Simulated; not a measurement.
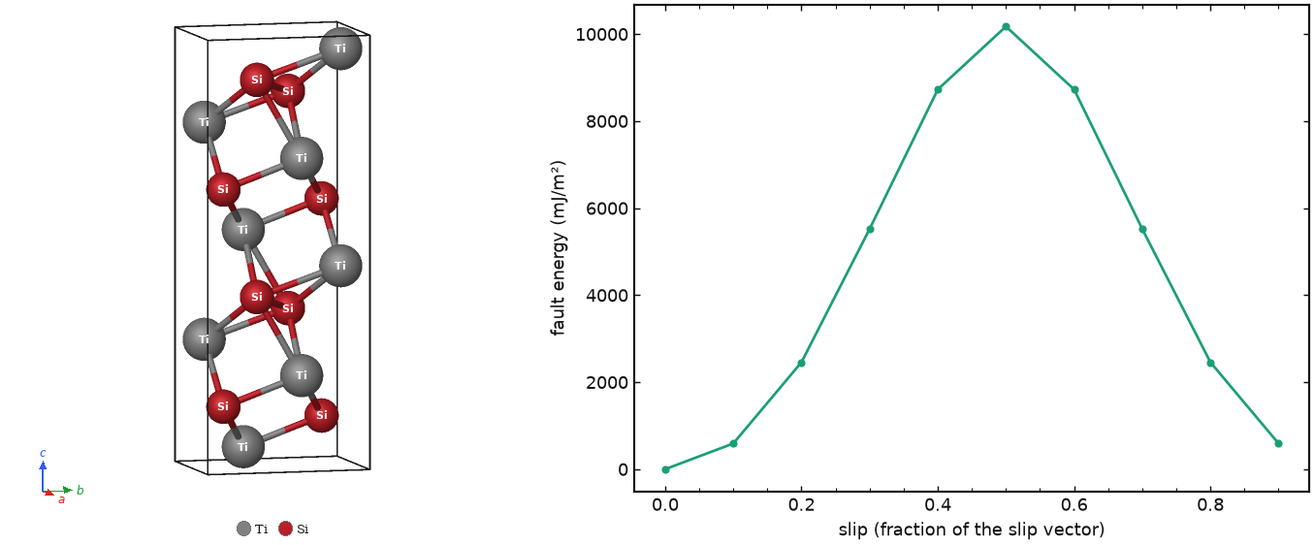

The plot gives the computed fault energy against slip for TiSi, space group Pnma (No. 62). The cell is drawn beside the plot.

The given structure:
```xyz
16
Lattice="0.0000 -3.6224 0.0000 0.0000 0.0000 -4.9638 12.9036 0.0000 0.0000" Properties=species:S:1:pos:R:3 pbc="T T T"
Ti    2.7492   -2.7168   -3.1243
Ti    9.2010   -2.7168   -3.1243
Ti    0.4767   -0.9056   -1.8395
Ti    6.9285   -0.9056   -1.8395
Ti    3.7026   -0.9056   -0.6424
Ti   10.1544   -0.9056   -0.6424
Ti   12.4269   -2.7168   -4.3214
Ti    5.9751   -2.7168   -4.3214
Si    1.8976   -2.7168   -0.7266
Si    8.3494   -2.7168   -0.7266
Si    1.3283   -0.9056   -4.2372
Si    7.7801   -0.9056   -4.2372
Si    4.5542   -0.9056   -3.2085
Si   11.0060   -0.9056   -3.2085
Si   11.5753   -2.7168   -1.7553
Si    5.1235   -2.7168   -1.7553
```

How it was computed, with an electronic-structure code: rigid slide of a crystal across a plane by tilting cell vector c, one fault a cell, unrelaxed, by plane-wave density functional theory with PAW datasets, free energies less that of the undisturbed cell; scalar-relativistic. Level: PBEsol, no spin polarisation.

| setting | value |
| --- | --- |
| wave cutoff | 420 eV |
| k mesh | 11×8×3 |
| occupations | Gaussian |
| smearing width | 0.15 eV |
| k shift | (0, 0, 0) (mesh steps) |
| start | relaxed |
| height of the cut | 0 (fraction of cell vector c) |
| slip vector | (1, 0) (multiples of cell vectors a and b) |

The points at slip 0.6, 0.7, 0.8 and 0.9 follow from computed ones by symmetry.

### How high is the barrier to slip, and is there a metastable fault?

The highest fault energy among the points, a lower bound to the barrier to rigid slip along this vector, is 10200 mJ/m² at slip 0.5; no local minimum, hence no metastable fault, shows among the points.

### What does the calculation give for the spacing at cut?

0.952 Å.

Limits of the calculation: atoms far too close at some points of the scan.

Timing: 6 of the runs behind this (PBEsol single point; inputs of 16 atoms) took 17 to 40 s of wall time each (median 30 s), on 2 threads of AMD EPYC 9R45 (Zen 5). Launch command: `dft run input.yaml --threads 2 --pin off --max-ram 5120MiB --backend cpu --events-out ev --progress --plain --runs-dir out`. The hosts were shared, so the times are rough. The program was a development build.
